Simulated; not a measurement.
Input file:

```
crystal:
  lattice:
    - [3.5668730067, 0.0, 0.0]
    - [0.0, 3.5668730067, 0.0]
    - [0.0, 0.0, 3.5668730067]
  atoms:
    - { symbol: Co, position: [0.5, 0.5, 0.0], spin: -0.24 }
    - { symbol: Co, position: [0.5, 0.0, 0.5], spin: -0.24 }
    - { symbol: Co, position: [0.0, 0.5, 0.5], spin: -0.24 }
    - { symbol: W, position: [0.0, 0.0, 0.0] }
basis:
  ecutwfc: 420
kpoints:
  mp_grid: { grid: [12, 12, 12] }
hamiltonian:
  xc: pbesol
scf:
  occupations: { method: gaussian, width: 0.1 }
output:
  forces: true
  stress: true
  eigenvalues: true
  populations: true
  write_density: true
  write_potential: true
  elf: true
  volumetric_format: npy
magnetization:
  spin_polarized: true
```

Launched as:

```sh
dft run input.yaml --threads 1 --pin off --max-ram 2560MiB --backend cpu --events-out ev --progress --plain --runs-dir out
```

Below, planes, directions and counts refer to the conventional cell (a = 3.57 Å, b = 3.57 Å, c = 3.57 Å, α = 90.00°, β = 90.00°, γ = 90.00°).

Space group Pm-3m; a cell that goes back to a database of computed crystals (as listed there, or changed since), not necessarily the ambient phase; computed pressure about −4 GPa in this cell; spin-polarised.

Computed with an electronic-structure code, DFT PBEsol, scalar-relativistic, plane waves, PAW.

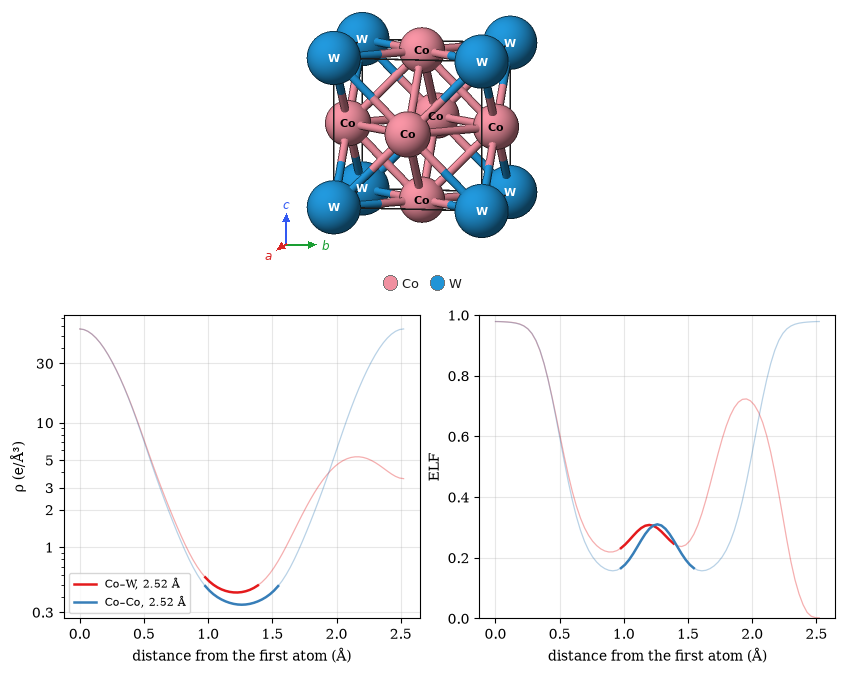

Co3W. Valence electron density and ELF along straight lines between neighbouring atoms. Thin, pale parts lie inside the atomic spheres. The structure is drawn too.

The density is the valence pseudo-density of a PAW calculation; it isn't the true density close to the nuclei.

Q: What can be read from the curves?

A: Co–W (2.52 Å): ρ is about 0.44 e/Å³ halfway; the ELF is about 0.30 at the midpoint (no shared electron pair shows on this line).
Co–Co (2.52 Å): the density is about 0.35 e/Å³ at the midpoint; the ELF is about 0.30 at the midpoint.

Run time: a run of the PBEsol single point behind this (4 atoms in its input) took 33 s of wall time on one thread of Arm Neoverse V1, with a peak memory of 0.53 GiB. The host was shared, and the program was a development build.
